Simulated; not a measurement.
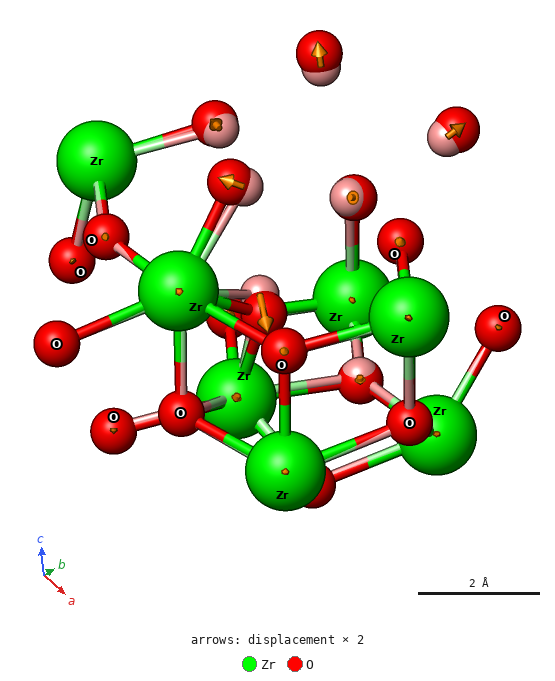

This is a relaxation of a defect cell of composition Zr15O32 (cell charge −2). The starting structure is drawn faded, the final one solid; orange arrows show the displacements, magnified 2 times.

The picture is a ball-and-stick view of the atoms within 4.2 Å of the atom that moves most (axes of the cell of the calculation (origin shifted)), seen slightly off an axis.

All numbers below come from DFT, PBE, plane-wave PAW, default files, scalar-relativistic.

The input:
```yaml
crystal:
  lattice:
    - [-5.9964618041, 5.2023, 5.2551587544]
    - [4.3009381959, -5.2023, 5.2551587544]
    - [5.9964618041, 5.2023, -5.2551587544]
  atoms:
    - { symbol: Zr, position: [0.62435, 0.7426, 0.15795] }
    - { symbol: Zr, position: [0.62435, 0.2426, 0.65795] }
    - { symbol: Zr, position: [0.12435, 0.7426, 0.65795] }
    - { symbol: Zr, position: [0.41535, 0.5074, 0.63175] }
    - { symbol: Zr, position: [0.91535, 0.0074, 0.63175] }
    - { symbol: Zr, position: [0.91535, 0.5074, 0.13175] }
    - { symbol: Zr, position: [0.41535, 0.0074, 0.13175] }
    - { symbol: Zr, position: [0.87565, 0.7574, 0.84205] }
    - { symbol: Zr, position: [0.37565, 0.2574, 0.84205] }
    - { symbol: Zr, position: [0.37565, 0.7574, 0.34205] }
    - { symbol: Zr, position: [0.87565, 0.2574, 0.34205] }
    - { symbol: Zr, position: [0.58465, 0.4926, 0.36825] }
    - { symbol: Zr, position: [0.08465, 0.9926, 0.36825] }
    - { symbol: Zr, position: [0.08465, 0.4926, 0.86825] }
    - { symbol: Zr, position: [0.58465, 0.9926, 0.86825] }
    - { symbol: O, position: [0.61755, 0.4641, 0.60245] }
    - { symbol: O, position: [0.11755, 0.9641, 0.60245] }
    - { symbol: O, position: [0.11755, 0.4641, 0.10245], spin: 0.5 }
    - { symbol: O, position: [0.61755, 0.9641, 0.10245] }
    - { symbol: O, position: [0.13835, 0.2859, 0.40345], spin: 0.5 }
    - { symbol: O, position: [0.63835, 0.7859, 0.40345] }
    - { symbol: O, position: [0.63835, 0.2859, 0.90345] }
    - { symbol: O, position: [0.13835, 0.7859, 0.90345] }
    - { symbol: O, position: [0.38245, 0.5359, 0.39755] }
    - { symbol: O, position: [0.88245, 0.0359, 0.39755] }
    - { symbol: O, position: [0.88245, 0.5359, 0.89755] }
    - { symbol: O, position: [0.38245, 0.0359, 0.89755] }
    - { symbol: O, position: [0.86165, 0.7141, 0.59655] }
    - { symbol: O, position: [0.36165, 0.2141, 0.59655] }
    - { symbol: O, position: [0.36165, 0.7141, 0.09655] }
    - { symbol: O, position: [0.86165, 0.2141, 0.09655], spin: 0.5 }
    - { symbol: O, position: [0.3389, 0.20785, 0.20045], spin: 0.5 }
    - { symbol: O, position: [0.8389, 0.70785, 0.20045] }
    - { symbol: O, position: [0.8389, 0.20785, 0.70045] }
    - { symbol: O, position: [0.3389, 0.70785, 0.70045] }
    - { symbol: O, position: [0.4926, 0.54215, 0.88105] }
    - { symbol: O, position: [0.9926, 0.04215, 0.88105], spin: 0.5 }
    - { symbol: O, position: [0.9926, 0.54215, 0.38105] }
    - { symbol: O, position: [0.4926, 0.04215, 0.38105] }
    - { symbol: O, position: [0.6611, 0.79215, 0.79955] }
    - { symbol: O, position: [0.1611, 0.29215, 0.79955] }
    - { symbol: O, position: [0.1611, 0.79215, 0.29955] }
    - { symbol: O, position: [0.6611, 0.29215, 0.29955] }
    - { symbol: O, position: [0.5074, 0.45785, 0.11895] }
    - { symbol: O, position: [0.0074, 0.95785, 0.11895], spin: 0.5 }
    - { symbol: O, position: [0.0074, 0.45785, 0.61895] }
    - { symbol: O, position: [0.5074, 0.95785, 0.61895] }
magnetization:
  spin_polarized: true
total_charge: -2
kpoints:
  mp_grid: { grid: [3, 3, 3] }
scf:
  occupations: { method: fermi_dirac, width: 0.01 }
hamiltonian:
  xc: pbe
  pseudopotentials: { kind: paw }
output:
  forces: true
  stress: true
  populations: true
  efg:
    quadrupole_moments_barn: { Zr: -0.176, O: -0.02558 }
    contact_densities: true
relax:
  f_tol: 0.03
  max_steps: 40
```

Command:
```bash
dft run input.yaml --threads 4 --pin off --max-ram 10240MiB --backend cpu --events-out ev --progress --plain --runs-dir out
```

### Which element moves most?

Oxygen: up to 0.40 Å, against 0.15 Å for zirconium.

### What happened in the run?

Over 8 accepted moves (10 points after the start) the energy falls by 1.744 eV per cell of the calculation. The largest force component goes from 2.2 to 0.019 eV/Å. The line search rejected the trial steps at points 7, 9 of the run, counted from 0. O37 moves most: 0.40 Å along [2 −3 −2]. By element the largest moves are O 0.40 Å, Zr 0.15 Å. The cell stays as it was. Some distances before and after: Zr14–O18 2.236 → 2.119 Å, Zr5–Zr8 3.446 → 3.557 Å, Zr7–O32 2.064 → 1.982 Å, Zr15–O31 2.152 → 2.072 Å. Among the angles between lasting bonds that change: Zr5–O37–Zr8 109.8° → 117.7°, Zr7–O23–Zr14 108.1° → 110.4°. The run took 20 min on 4 threads of Intel(R) Xeon(R) CPU @ 2.60GHz (Ice Lake) (shared host), peak memory 5.1 GiB.

Limits of the set-up: the cell is charged, on a uniform background, and energies carry no finite-size correction.
